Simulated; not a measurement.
**Field-gradient calculation, with input and output: W18TeS35 (part 3 of 3)**

Continued. System: W18TeS35 (defect cell, 54 atoms in the cell). Method: DFT, PBE, plane-wave PAW, default files, scalar-relativistic, no spin polarisation; cutoff 420 eV, 3×3×2 k-mesh, Fermi–Dirac smearing of 0.01 eV. The structure derives from an entry of the Crystallography Open Database. It belongs to a series of runs on one base structure; here: Te on a S site, charge +0, host positions.

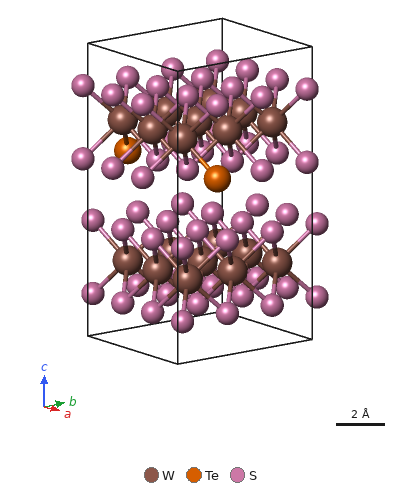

Figure 1. The structure as given in the input (ball-and-stick view of the cell of the calculation, seen slightly off an axis; bonded neighbours outside the cell are drawn too).

Output, continued
```
  k-point 1: bands = ["-63.0975", "-63.0856", "-63.0847", "-63.0847", "-63.0847", "-63.0847", "-63.0840", "-63.0784", "-63.0782", "-63.0687", ... 83 levels left out ..., "-1.7845", "-1.7842", "-1.7842", "-1.7758", "-1.7758", "-1.7730", "-1.7666", "-1.7666", "-1.7576", "-1.7576", "-1.7531", "-1.6289", "-1.5270", "-1.5270", "-1.5182", "-1.4327", "-1.4097", "-1.4097", "-1.3815", "-0.5776", "4.3749", "4.4091", "4.9363", "4.9363", "4.9621", "4.9970", "4.9993", "4.9993", "5.0033",
      "5.0041", "5.0041", "5.0262", "5.0262", "5.0353", "5.0353", "5.0506", "5.0506", "5.0800", "5.4289", "5.4289", "5.4353", "5.4388", "5.9982", "6.0011", "6.0011", "6.0281", "6.0281", "6.0405", "6.0460", "6.0484", "6.0484", "6.0555", "6.0555", "6.0789", "6.3194", "6.3194", "6.3271", "6.3271", "6.5677", "6.5677", "6.5748", "6.5868", "6.5868", "6.5904", "6.5932", "6.5964", "6.5964", "6.6046", "6.6046",
      "6.6748", "6.7772", "6.7772", "6.8004", "6.8730", "7.6948", "7.7012", "7.7012", "7.7133", "7.7174", "7.7290", "7.7290", "7.7300", "7.7326", "7.7326", "7.7333", "7.7487", "7.7487", "7.7597", "7.8451", "7.8451", "7.9443", "7.9443", "8.0115", "8.0115", "8.4349", "8.4349", "8.4615", "8.5300", "8.6649", "8.7112", "8.8628", "8.8628", "8.8708", "8.8879", "8.8879", "8.8893", "8.8938", "8.8938", "8.9131",
      "8.9131", "8.9189", "9.1861", "9.1862", "9.1862", "9.1911", "9.1923", "9.1923", "9.1957", "9.1957", "9.1969", "9.2078", "9.2078", "9.2142", "9.2142", "9.2159", "9.2321", "9.4662", "9.4662", "9.6601", "9.6601", "9.6679", "9.6691", "9.6691", "9.6762", "9.6882", "9.6882", "9.6887", "9.6942", "9.6942", "9.8674", "10.8145", "10.8145", "10.8550", "10.8550", "11.1752", "11.2334", "12.6469", "12.6470", "12.6557",
      "12.6557", "13.3850", "13.4000", "13.4000", "13.4010", "13.4030", "13.4030", "13.4038", "13.4122", "13.4122", "13.4301", "13.4301", "13.4363", "13.4608", "13.4623", "13.4623", "13.4667", "13.4667", "13.4725", "13.4778", "13.4778", "13.4839", "13.5272", "13.5499", "13.5499", "13.7177", "13.7177", "13.7892", "13.7892", "13.9002", "13.9002", "14.0696", "14.0696", "14.1127", "14.1127", "14.2138", "14.2138", "14.6344", "14.6372", "14.6372",
      "14.6451", "14.6477", "14.6477", "14.6481", "14.6481", "14.6820", "14.6820", "14.7075", "14.8311", "14.8636", "14.8636"]
  k-point 2: bands = ["-63.0956", "-63.0905", "-63.0867", "-63.0866", "-63.0820", "-63.0819", "-63.0809", "-63.0794", "-63.0792", "-63.0676", ... 83 levels left out ..., "-1.9806", "-1.9430", "-1.8844", "-1.8447", "-1.7505", "-1.7351", "-1.7167", "-1.7112", "-1.6989", "-1.6755", "-1.6468", "-1.6441", "-1.5993", "-1.5613", "-1.5463", "-1.5173", "-1.5052", "-1.4608", "-1.4337", "-0.5866", "4.2215", "4.2828", "4.5177", "4.6758", "4.6923", "4.8032", "4.8844", "4.9075", "4.9292",
      "4.9329", "5.0682", "5.0705", "5.1056", "5.1252", "5.1621", "5.2509", "5.2547", "5.3488", "5.3519", "5.5891", "5.5951", "5.6169", "5.6502", "5.7850", "5.7856", "5.8289", "5.8995", "5.9094", "6.0754", "6.0912", "6.1043", "6.1801", "6.1904", "6.4273", "6.4287", "6.4439", "6.4649", "6.4969", "6.5080", "6.5121", "6.5977", "6.7022", "6.7524", "6.7686", "6.7736", "6.8005", "6.8272", "6.8285", "6.8508",
      "7.1204", "7.1250", "7.2091", "7.2199", "7.3036", "7.3177", "7.3624", "7.3813", "7.4125", "7.4366", "7.4454", "7.4768", "7.4772", "7.4972", "7.5071", "7.5126", "7.5611", "7.5765", "7.5804", "7.6034", "7.7046", "7.7462", "8.1388", "8.1821", "8.2604", "8.3367", "8.5043", "8.5233", "8.5266", "8.6006", "8.6009", "8.6188", "8.6334", "8.6345", "8.6413", "8.6533", "8.6648", "8.6720", "8.7180", "8.7589",
      "8.8373", "8.8505", "8.8738", "8.8844", "8.9029", "8.9595", "8.9770", "9.0420", "9.0836", "9.1447", "9.2486", "9.2657", "9.3092", "9.4640", "9.5680", "9.6475", "9.6674", "9.7046", "9.8042", "9.8845", "9.8938", "9.9269", "9.9435", "9.9828", "9.9865", "10.0037", "10.0824", "10.0909", "10.1310", "10.1891", "10.2896", "10.3697", "10.3720", "10.3891", "10.5458", "10.5560", "11.1352", "12.6237", "12.6330", "12.8809",
      "13.0822", "13.0954", "13.0965", "13.1070", "13.2423", "13.2522", "13.3106", "13.3259", "13.3711", "13.4484", "13.4901", "13.5166", "13.5609", "13.6000", "13.6200", "13.6296", "13.6575", "13.6634", "13.6892", "13.7070", "13.7318", "13.7463", "13.7624", "13.7968", "13.8336", "13.8566", "13.8923", "13.9122", "13.9194", "13.9384", "13.9396", "13.9863", "14.0010", "14.0216", "14.0463", "14.0857", "14.1848", "14.2288", "14.2422", "14.2553",
      "14.2629", "14.2904", "14.3380", "14.3606", "14.3797", "14.5806", "14.5897", "14.6456", "14.7445", "14.8566", "14.8734"]
  k-point 5: bands = ["-63.0926", "-63.0918", "-63.0917", "-63.0828", "-63.0820", "-63.0820", "-63.0804", "-63.0797", "-63.0797", "-63.0665", ... 83 levels left out ..., "-2.0736", "-1.9946", "-1.7870", "-1.7794", "-1.7764", "-1.7646", "-1.7607", "-1.7173", "-1.6445", "-1.6379", "-1.6369", "-1.6250", "-1.6168", "-1.5592", "-1.5371", "-1.5310", "-1.5259", "-1.5111", "-1.5109", "-0.5912", "4.4294", "4.4513", "4.4976", "4.4996", "4.5025", "4.5347", "4.9475", "5.0285", "5.0299",
      "5.0305", "5.0500", "5.0526", "5.1286", "5.1438", "5.1493", "5.1520", "5.1558", "5.1854", "5.4725", "5.4789", "5.4902", "5.4929", "5.5010", "5.5283", "5.9053", "5.9107", "5.9114", "5.9167", "5.9214", "5.9327", "6.4080", "6.4196", "6.4261", "6.4350", "6.4367", "6.4406", "6.4459", "6.4495", "6.4503", "6.4547", "6.4620", "6.5190", "6.7376", "6.7377", "6.7387", "6.7657", "6.7738", "6.8135", "7.3320",
      "7.3322", "7.3323", "7.3406", "7.3432", "7.3742", "7.3916", "7.3917", "7.3923", "7.4193", "7.4367", "7.4452", "7.6030", "7.6030", "7.6034", "7.6226", "7.6340", "7.6511", "7.9041", "7.9048", "7.9062", "7.9151", "7.9157", "7.9243", "8.1492", "8.1516", "8.1519", "8.1828", "8.1872", "8.2561", "8.4453", "8.4454", "8.4468", "8.4740", "8.5039", "8.5080", "8.6195", "8.6234", "8.6304", "8.6401", "8.6564",
      "8.6635", "8.7359", "8.7390", "8.7478", "8.7758", "8.7976", "8.8329", "9.1051", "9.1162", "9.1200", "9.1295", "9.2410", "9.2885", "9.5373", "9.5531", "9.5547", "9.5680", "9.6896", "9.7064", "10.0378", "10.0577", "10.0609", "10.0614", "10.0999", "10.1345", "10.2383", "10.2394", "10.2436", "10.2897", "10.3003", "10.3206", "10.4451", "10.4459", "10.4465", "10.4779", "10.4789", "10.6126", "13.0877", "13.0979", "13.1083",
      "13.1137", "13.1148", "13.1311", "13.1394", "13.1463", "13.1514", "13.1531", "13.1849", "13.2632", "13.5116", "13.5173", "13.5331", "13.5400", "13.5597", "13.5628", "13.5746", "13.5757", "13.5776", "13.5957", "13.6007", "13.6636", "13.7732", "13.7855", "13.7963", "13.8303", "13.8431", "13.8858", "13.9456", "13.9459", "13.9462", "13.9546", "13.9812", "14.0401", "14.1997", "14.2019", "14.2109", "14.2171", "14.2442", "14.2634", "14.3224",
      "14.3294", "14.3372", "14.3459", "14.3877", "14.3938", "14.7413", "14.7413", "14.7463", "14.7796", "14.8697", "14.8736"]
--- Löwdin populations: 54 sites ---
  site symbol       q [e]
     0      W     13.5358
     1      W     13.5345
     2      W     13.5345
     3      W     13.5345
     4      W     13.5345
     5      W     13.5340
     6      W     13.5345
     7      W     13.5336
     8      W     13.5345
     9      W     13.6809
    10      W     13.6809
    11      W     13.5330
    12      W     13.5330
    13      W     13.5314
    14      W     13.5330
    15      W     13.6809
    16      W     13.5314
    17      W     13.5314
    18     Te     15.5796
    19      S      6.1280
    20      S      6.1280
    21      S      6.1280
    22      S      6.1280
    23      S      6.1172
    24      S      6.1280
    25      S      6.1175
    26      S      6.1280
    27      S      6.1138
    28      S      6.1138
    29      S      6.1138
    30      S      6.1138
    31      S      6.1134
    32      S      6.1138
    33      S      6.1138
    34      S      6.1134
    35      S      6.1134
    36      S      6.1099
    37      S      6.1163
    38      S      6.1163
    39      S      6.1163
    40      S      6.1163
    41      S      6.1099
    42      S      6.1163
    43      S      6.1094
    44      S      6.1163
    45      S      6.1231
    46      S      6.1231
    47      S      6.1154
    48      S      6.1154
    49      S      6.1164
    50      S      6.1154
    51      S      6.1231
    52      S      6.1164
    53      S      6.1164
  spilling = 0.008905 (of n_electrons = 478.000000)
```

File populations.tsv
```
# site	symbol	l	j	q
# orbitals = lowdin
# n_electrons = 478.000000
# spilling = 0.008905
0	W	0_5S	-	1.977273
0	W	0_6S	-	0.604000
0	W	1_5P	-	5.995820
0	W	2_5D	-	4.958712
1	W	0_5S	-	1.977257
1	W	0_6S	-	0.603875
1	W	1_5P	-	5.995802
1	W	2_5D	-	4.957527
2	W	0_5S	-	1.977257
2	W	0_6S	-	0.603875
2	W	1_5P	-	5.995802
2	W	2_5D	-	4.957527
3	W	0_5S	-	1.977257
3	W	0_6S	-	0.603875
3	W	1_5P	-	5.995802
3	W	2_5D	-	4.957527
4	W	0_5S	-	1.977257
4	W	0_6S	-	0.603875
4	W	1_5P	-	5.995802
4	W	2_5D	-	4.957527
5	W	0_5S	-	1.977252
5	W	0_6S	-	0.603994
5	W	1_5P	-	5.995802
5	W	2_5D	-	4.956936
6	W	0_5S	-	1.977257
6	W	0_6S	-	0.603875
6	W	1_5P	-	5.995802
6	W	2_5D	-	4.957527
7	W	0_5S	-	1.977262
7	W	0_6S	-	0.603904
7	W	1_5P	-	5.995808
7	W	2_5D	-	4.956623
8	W	0_5S	-	1.977257
8	W	0_6S	-	0.603875
8	W	1_5P	-	5.995802
8	W	2_5D	-	4.957527
9	W	0_5S	-	1.972698
9	W	0_6S	-	0.601802
9	W	1_5P	-	5.993947
9	W	2_5D	-	5.112421
10	W	0_5S	-	1.972698
10	W	0_6S	-	0.601802
10	W	1_5P	-	5.993947
10	W	2_5D	-	5.112421
11	W	0_5S	-	1.977260
11	W	0_6S	-	0.603571
11	W	1_5P	-	5.995792
11	W	2_5D	-	4.956416
12	W	0_5S	-	1.977260
12	W	0_6S	-	0.603571
12	W	1_5P	-	5.995792
12	W	2_5D	-	4.956416
13	W	0_5S	-	1.977235
13	W	0_6S	-	0.603007
13	W	1_5P	-	5.995828
13	W	2_5D	-	4.955377
14	W	0_5S	-	1.977260
14	W	0_6S	-	0.603571
14	W	1_5P	-	5.995792
14	W	2_5D	-	4.956416
15	W	0_5S	-	1.972698
15	W	0_6S	-	0.601802
15	W	1_5P	-	5.993947
15	W	2_5D	-	5.112421
16	W	0_5S	-	1.977235
16	W	0_6S	-	0.603007
16	W	1_5P	-	5.995828
16	W	2_5D	-	4.955377
17	W	0_5S	-	1.977235
17	W	0_6S	-	0.603007
17	W	1_5P	-	5.995828
17	W	2_5D	-	4.955377
18	Te	0_5S	-	1.711227
18	Te	1_5P	-	3.875680
18	Te	2_4D	-	9.992651
19	S	0_3S	-	1.779306
19	S	1_3P	-	4.348711
20	S	0_3S	-	1.779306
20	S	1_3P	-	4.348711
21	S	0_3S	-	1.779306
21	S	1_3P	-	4.348711
22	S	0_3S	-	1.779306
22	S	1_3P	-	4.348711
23	S	0_3S	-	1.781662
23	S	1_3P	-	4.335536
24	S	0_3S	-	1.779306
24	S	1_3P	-	4.348711
25	S	0_3S	-	1.781383
25	S	1_3P	-	4.336080
26	S	0_3S	-	1.779306
26	S	1_3P	-	4.348711
27	S	0_3S	-	1.781724
27	S	1_3P	-	4.332043
28	S	0_3S	-	1.781724
28	S	1_3P	-	4.332043
29	S	0_3S	-	1.781653
29	S	1_3P	-	4.332150
30	S	0_3S	-	1.781653
30	S	1_3P	-	4.332150
31	S	0_3S	-	1.781749
31	S	1_3P	-	4.331628
32	S	0_3S	-	1.781653
32	S	1_3P	-	4.332150
33	S	0_3S	-	1.781724
33	S	1_3P	-	4.332043
34	S	0_3S	-	1.781749
34	S	1_3P	-	4.331628
35	S	0_3S	-	1.781749
35	S	1_3P	-	4.331628
36	S	0_3S	-	1.781225
36	S	1_3P	-	4.328637
37	S	0_3S	-	1.781431
37	S	1_3P	-	4.334884
38	S	0_3S	-	1.781431
38	S	1_3P	-	4.334884
39	S	0_3S	-	1.781431
39	S	1_3P	-	4.334884
40	S	0_3S	-	1.781431
40	S	1_3P	-	4.334884
41	S	0_3S	-	1.781479
41	S	1_3P	-	4.328424
42	S	0_3S	-	1.781431
42	S	1_3P	-	4.334884
43	S	0_3S	-	1.781736
43	S	1_3P	-	4.327643
44	S	0_3S	-	1.781431
44	S	1_3P	-	4.334884
45	S	0_3S	-	1.781014
45	S	1_3P	-	4.342074
46	S	0_3S	-	1.781014
46	S	1_3P	-	4.342074
47	S	0_3S	-	1.781647
47	S	1_3P	-	4.333793
48	S	0_3S	-	1.781647
48	S	1_3P	-	4.333793
49	S	0_3S	-	1.781617
49	S	1_3P	-	4.334799
50	S	0_3S	-	1.781647
50	S	1_3P	-	4.333793
51	S	0_3S	-	1.781014
51	S	1_3P	-	4.342074
52	S	0_3S	-	1.781617
52	S	1_3P	-	4.334799
53	S	0_3S	-	1.781617
53	S	1_3P	-	4.334799
```

File rho_z.tsv
```
# z_ang	rho[e/angstrom^3]
# format = dft-planar-average/11
# lattice	9.540000000	0.000000000	0.000000000
# lattice	-4.770000000	8.261882352	0.000000000
# lattice	0.000000000	0.000000000	12.500000000
# sites	54
# site	74	0.000000000	1.835973856	3.125000000
# site	74	-1.590000000	4.589934640	3.125000000
# site	74	-3.180000000	7.343895424	3.125000000
# site	74	3.180000000	1.835973856	3.125000000
# site	74	1.590000000	4.589934640	3.125000000
# site	74	0.000000000	7.343895424	3.125000000
# site	74	6.360000000	1.835973856	3.125000000
# site	74	4.770000000	4.589934640	3.125000000
# site	74	3.180000000	7.343895424	3.125000000
# site	74	1.590000000	0.917986928	9.375000000
# site	74	0.000000000	3.671947712	9.375000000
# site	74	-1.590000000	6.425908496	9.375000000
# site	74	4.770000000	0.917986928	9.375000000
# site	74	3.180000000	3.671947712	9.375000000
# site	74	1.590000000	6.425908496	9.375000000
# site	74	7.950000000	0.917986928	9.375000000
# site	74	6.360000000	3.671947712	9.375000000
# site	74	4.770000000	6.425908496	9.375000000
# site	52	0.000000000	1.835973856	7.812500000
# site	16	-1.590000000	4.589934640	7.812500000
# site	16	-3.180000000	7.343895424	7.812500000
# site	16	3.180000000	1.835973856	7.812500000
# site	16	1.590000000	4.589934640	7.812500000
# site	16	0.000000000	7.343895424	7.812500000
# site	16	6.360000000	1.835973856	7.812500000
# site	16	4.770000000	4.589934640	7.812500000
# site	16	3.180000000	7.343895424	7.812500000
# site	16	1.590000000	0.917986928	1.562500000
# site	16	0.000000000	3.671947712	1.562500000
# site	16	-1.590000000	6.425908496	1.562500000
# site	16	4.770000000	0.917986928	1.562500000
# site	16	3.180000000	3.671947712	1.562500000
# site	16	1.590000000	6.425908496	1.562500000
# site	16	7.950000000	0.917986928	1.562500000
# site	16	6.360000000	3.671947712	1.562500000
# site	16	4.770000000	6.425908496	1.562500000
# site	16	0.000000000	1.835973856	10.937500000
# site	16	-1.590000000	4.589934640	10.937500000
# site	16	-3.180000000	7.343895424	10.937500000
# site	16	3.180000000	1.835973856	10.937500000
# site	16	1.590000000	4.589934640	10.937500000
# site	16	0.000000000	7.343895424	10.937500000
# site	16	6.360000000	1.835973856	10.937500000
# site	16	4.770000000	4.589934640	10.937500000
# site	16	3.180000000	7.343895424	10.937500000
# site	16	1.590000000	0.917986928	4.687500000
# site	16	0.000000000	3.671947712	4.687500000
# site	16	-1.590000000	6.425908496	4.687500000
# site	16	4.770000000	0.917986928	4.687500000
# site	16	3.180000000	3.671947712	4.687500000
# site	16	1.590000000	6.425908496	4.687500000
# site	16	7.950000000	0.917986928	4.687500000
# site	16	6.360000000	3.671947712	4.687500000
# site	16	4.770000000	6.425908496	4.687500000
0.000000	4.119271e-2
0.138889	4.525481e-2
0.277778	5.808024e-2
0.416667	8.162244e-2
0.555556	1.186318e-1
0.694444	1.713240e-1
0.833333	2.374243e-1
0.972222	3.069282e-1
1.111111	3.649390e-1
1.250000	4.016253e-1
1.388889	4.213280e-1
1.527778	4.385908e-1
1.666667	4.635110e-1
1.805556	4.911753e-1
1.944444	5.086557e-1
2.083333	5.111493e-1
2.222222	5.171001e-1
2.361111	5.650395e-1
2.500000	6.837121e-1
2.638889	8.610045e-1
2.777778	1.040523e0
2.916667	1.163334e0
3.055556	1.215583e0
3.194444	1.215590e0
3.333333	1.163338e0
3.472222	1.040509e0
3.611111	8.609533e-1
3.750000	6.836305e-1
3.888889	5.649485e-1
4.027778	5.170335e-1
4.166667	5.111363e-1
4.305556	5.087090e-1
4.444444	4.912933e-1
4.583333	4.636647e-1
4.722222	4.387573e-1
4.861111	4.214935e-1
5.000000	4.018232e-1
5.138889	3.652100e-1
5.277778	3.073269e-1
5.416667	2.379824e-1
5.555556	1.720735e-1
5.694444	1.196009e-1
5.833333	8.286367e-2
5.972222	5.968567e-2
6.111111	4.735633e-2
6.250000	4.398214e-2
6.388889	4.899384e-2
6.527778	6.300824e-2
6.666667	8.789570e-2
6.805556	1.263068e-1
6.944444	1.803011e-1
7.083333	2.499414e-1
7.222222	3.320324e-1
7.361111	4.168879e-1
7.500000	4.911069e-1
7.638889	5.465603e-1
7.777778	5.827932e-1
7.916667	6.011820e-1
8.055556	5.998474e-1
8.194444	5.787322e-1
8.333333	5.479664e-1
8.472222	5.346920e-1
8.611111	5.761410e-1
8.750000	6.936335e-1
8.888889	8.698757e-1
9.027778	1.047720e0
9.166667	1.168521e0
9.305556	1.218938e0
9.444444	1.217825e0
9.583333	1.165236e0
9.722222	1.042374e0
9.861111	8.625323e-1
10.000000	6.845877e-1
10.138889	5.652202e-1
10.277778	5.168331e-1
10.416667	5.107042e-1
10.555556	5.082441e-1
10.694444	4.909188e-1
10.833333	4.634394e-1
10.972222	4.386612e-1
11.111111	4.214674e-1
11.250000	4.017858e-1
11.388889	3.650995e-1
11.527778	3.070985e-1
11.666667	2.376018e-1
11.805556	1.715074e-1
11.944444	1.188004e-1
12.083333	8.176453e-2
12.222222	5.817952e-2
12.361111	4.530672e-2
```

Key numbers

| quantity | value |
| --- | --- |
| outcome | converged |
| electrons treated | 478 |
| free energy | −225519.7357 eV |
| Fermi energy | 12.057 eV |
| gap on the k-point mesh | 1.11 eV |
| pressure | 4.61 GPa |
| field gradient V_zz (10²¹ V/m²) | W −17.91, W −17.86, W −17.86, W −17.86, W −17.86, W −17.95, W −17.86, W −18.01 (the first 8 of 54 sites) |
| largest force (length of the vector) | 10.113 eV/Å |
| hardware | 4 threads of Arm Neoverse V1, 24 GiB of memory available, shared host |
| wall time | 1.9 min (CPU time 7.4 min) |
| peak memory | 5.5 GiB |

The program warns: the field gradients leave out spin–orbit coupling. Spin–orbit coupling is left out, which matters for W.
